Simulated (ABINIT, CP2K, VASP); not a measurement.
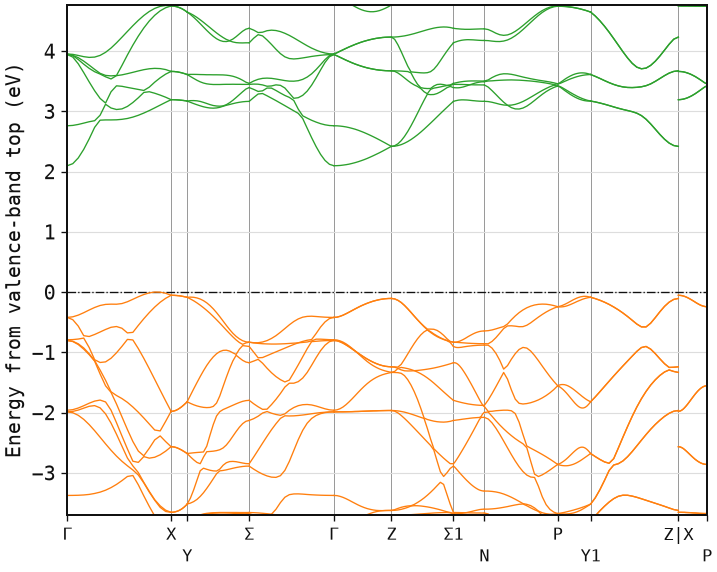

Band structure. Energies are counted from the top of the valence band.

> Which of these calculations gave it?
A. anatase TiO2, space group I4_1/amd (No. 141), 6 atoms in the primitive cell (a = 3.802 Å, c = 9.708 Å (tetragonal axes)); PBE
B. rocksalt CdS, space group Fm-3m, 2 atoms in the primitive cell (cubic a = 5.506 Å); PBEsol
C. AlGaN2, space group P3m1 (No. 156), 4 atoms in the cell (a = 3.145 Å, c = 5.097 Å (hexagonal axes)); TB-mBJ
D. hcp Re, space group P6_3/mmc (No. 194), 2 atoms in the cell (a = 2.761 Å, c = 4.458 Å (hexagonal axes)); HCTH407

A. The material is gapped. The gap along this path is 2.10 eV and indirect, from the valence-band top between Γ and X to the conduction-band bottom at Γ; the smallest direct gap is 2.40 eV, between Γ and Z. At X the top valence band lies only 0.05 eV lower. The top valence band spans 0.8 eV and the lowest conduction band 1.3 eV. The direct gaps are 4.00 eV at Σ1, 3.26 eV at Y1 and 3.25 eV at X. A body-centred tetragonal lattice: the path Γ–X–Y–Σ–Γ–Z–Σ1–N–P–Y1–Z|X–P runs through the special points of its Brillouin zone.

Method: PBE, VASP PAW PBE potentials, release 64 (Ti_sv, O), no spin polarisation, no spin-orbit coupling, 12×12×12 k mesh, 450 eV cutoff (VASP).

LDA, GGA and most meta-GGA functionals understate gaps. The cell was derived from a database entry in an earlier step, so it needn't be the measured one. In reduced coordinates of the cell that was run, X is (0, 0, 0.5), Y is (−0.077, 0.077, 0.5), Σ is (−0.288, 0.288, 0.288), Z is (0.5, 0.5, −0.5), Σ1 is (0.288, 0.712, −0.288), N is (0, 0.5, 0), P is (0.25, 0.25, 0.25) and Y1 is (0.5, 0.5, −0.077).

Wall-clock times: HCTH407 band structure in ABINIT (2 atoms), 33 s on one thread; PBEsol band structure in ABINIT (2 atoms), 89 s on one thread. They ran on Arm Neoverse V2 or Intel Xeon 6975P-C (Granite Rapids). The hosts were shared with other jobs.
